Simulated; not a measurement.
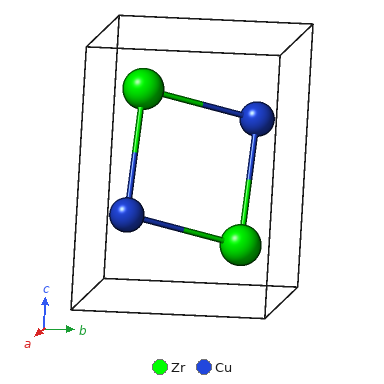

System: ZrCu, space group P2_1/m (No. 11). The picture shows the conventional cell.

Structure:
```yaml
crystal:
  lattice:
    - [3.24219, 0.00000, 0.00000]
    - [0.00000, 4.13822, 0.00000]
    - [-1.51036, 0.00000, 5.29850]
  atoms:
    - { symbol: Zr, position: [0.35260, 0.75000, 0.19368] }
    - { symbol: Zr, position: [0.64740, 0.25000, 0.80632] }
    - { symbol: Cu, position: [0.05922, 0.75000, 0.63770] }
    - { symbol: Cu, position: [0.94078, 0.25000, 0.36230] }
```

How it was computed, with an electronic-structure code: volume and cell lengths of one structure relaxed by several density functionals; plane waves with PAW datasets, Γ-centred k mesh. All runs: no spin polarisation.

- occupations: Gaussian
- smearing width: 0.1 eV

The space group named is that of the starting cell.

Predict the volume by functional. The cases: PBE; PBE+D3(BJ); LDA.

LDA gives 16.41 Å³/atom, PBE+D3(BJ) 16.89 Å³/atom and PBE 17.64 Å³/atom.

```csv
functional,volume (Å³/atom)
PBE,17.64
PBE+D3(BJ),16.89
LDA,16.41
```

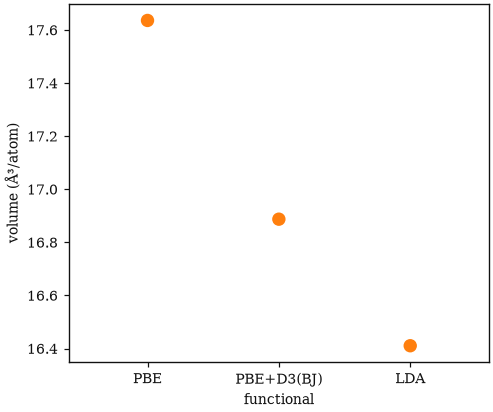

Cost: 3 of the runs behind this (inputs of 4 atoms) needed 2.6 to 3 min of wall time each, on 1 to 2 threads of Intel Xeon Platinum 8375C (Ice Lake), where recorded. Some hosts were shared, so the times are rough. The program was a development build.
